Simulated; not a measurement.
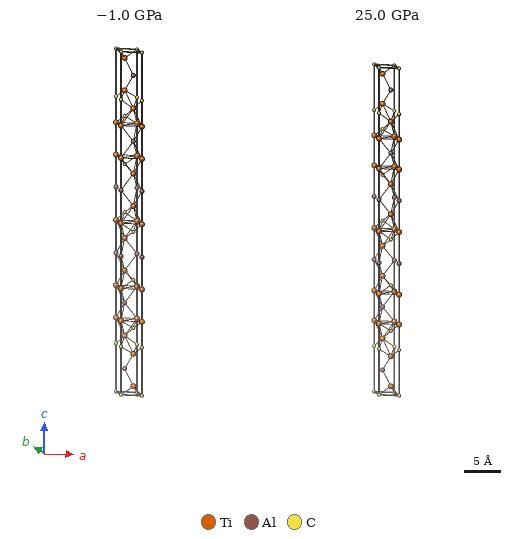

Crystalline Ti5Al2C3 (set up in R-3m), relaxed (cell and atoms) at several target pressures. The picture shows the first and the last member. The picture is a ball-and-stick view of the conventional cell (3 times the calculation's cell), seen slightly off an axis. Lengths and directions refer to the drawn axes.

Computed with an electronic-structure code: DFT r2SCAN, scalar-relativistic, plane waves, PAW. Set-up: plane-wave cutoff 500 eV; k-point mesh 12 × 12 × 12; occupations gaussian; smearing width 0.1 eV; no spin polarisation; cell and atoms relaxed; force threshold 0.008 eV/Å.

| pressure (GPa) | volume (Å³/atom) | a (Å) | c (Å) |
| --- | --- | --- | --- |
| −1.0 | 13.232 | 3.070 | 48.642 |
| 0.0 | 13.146 | 3.064 | 48.520 |
| 1.0 | 13.063 | 3.058 | 48.403 |
| 4.0 | 12.833 | 3.041 | 48.079 |
| 12.0 | ? | ? | ? |
| 25.0 | 11.633 | 2.947 | 46.394 |

Q: One row is withheld. What does the calculation give there?

A: Murnaghan's form V = V₀(1 + B′P/B₀)^(−1/B′), with V₀ = 13.146 Å³ from the row at zero pressure, fits the other rows with B₀ = 158 GPa and B′ = 4.09 (largest miss 0.003 Å³). At 12.0 GPa it gives 13.146 × (1 + 4.09 × 12.0/158)^(−1/4.09) = 12.305 Å³ per atom. The calculation gives 12.306 Å³/atom (a = 3.001 Å, c = 47.339 Å). The estimate is 0.001 Å³/atom too low. From the first member to the last: Al–Ti 2.908 → 2.727 Å, Al–Ti 2.893 → 2.719 Å, Ti–Ti 3.070 → 2.947 Å.

The whole series:

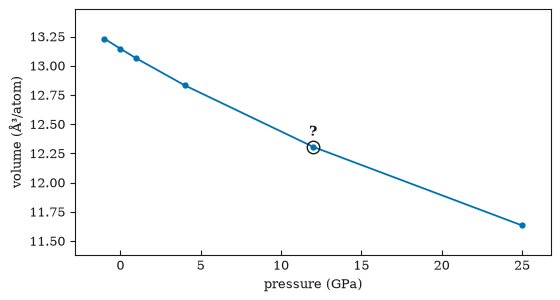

Each member starts from this one structure; whether another phase lies lower wasn't checked.

Cost: 5 of the runs behind this (inputs of 10 atoms) took 4.1 to 7 min of wall time each (median 6.2 min), on 2 threads of virtual AMD Turin (Zen 5). Launch command: `dft run input.yaml --threads 2 --pin off --max-ram 5120MiB --backend cpu --events-out ev --progress --plain --runs-dir out`. The hosts were shared, and the program was a development build.
